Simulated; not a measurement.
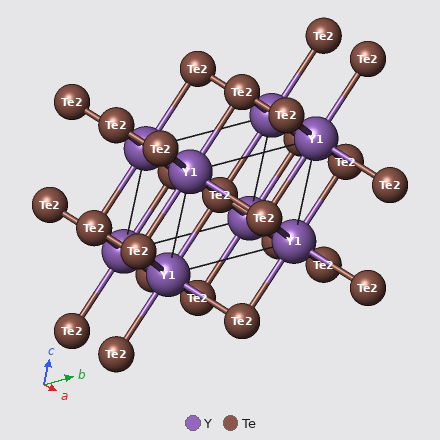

The system is YTe (Fm-3m, No. 225; 2 atoms in the cell); the picture shows the reference structure. 
- The energy is mapped over volume and the cell's shape.
- The first coordinate is: volume per atom; the second: c/a of the conventional cell.
- Nothing is relaxed (symmetry fixes all fractional coordinates).
- Grid: 7 × 7 points.
- Points are written as (first, second).
- All energies are given in meV/atom relative to the lowest grid point.
- Level of theory: DFT PBEsol, scalar-relativistic, plane waves, PAW. Settings: cutoff 420 eV, k-mesh 14×14×14, gaussian smearing 0.15 eV, no spin polarisation.

Its coordinates:

```
CELL_PARAMETERS angstrom
0.00000 3.03980 3.03980
3.03980 0.00000 3.03980
3.03980 3.03980 0.00000
ATOMIC_POSITIONS crystal
Y 0.00000 0.00000 0.00000
Te 0.50000 0.50000 0.50000
```

Range: volume per atom from 25.84 to 30.34 Å³; c/a of the conventional cell from 0.834 to 1.200.

What landscape does the calculation give?

Answer. The lowest grid point is at (28.09 Å³, 1.000). It is the only kind of minimum in the scanned range. The highest grid point, (25.84 Å³, 0.834), lies 564 meV/atom above the lowest. Round the minimum the two coordinates are nearly uncoupled.

```
c/a of the conventional cell ↓, volume per atom →  25.84  26.59  27.34  28.09  28.84  29.59  30.34
                                            1.200    392    334    289    256    234    220    215
                                            1.129    209    168    140    122    114    114    121
                                            1.062     89     59     41     33     34     42     57
                                            1.000     45     19      5      0      4     15     33
                                            0.941     94     64     46     38     38     46     61
                                            0.886    259    215    184    164    154    152    157
                                            0.834    564    497    444    403    373    352    340
```

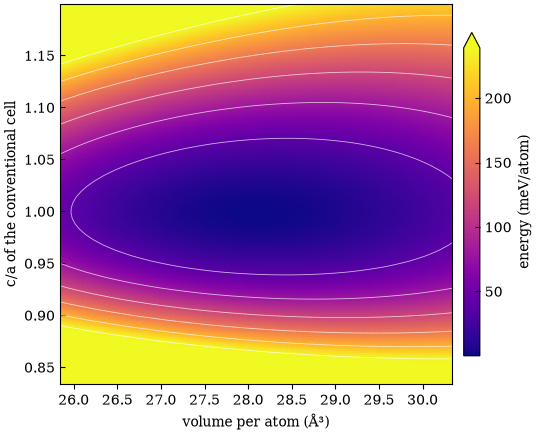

Drawn: a smooth colour map with a few white contour lines, one colour for all values above the top of the scale. Between grid points the surface is interpolated.

Each point was launched as `dft run input.yaml --threads 1 --pin off --max-ram 2048MiB --backend cpu --events-out ev --progress --plain --runs-dir out`. The whole map (49 points run) took 3.2 min on 1 thread of AMD EPYC 9R45 96-Core Processor (Zen 5), with other jobs on the host.
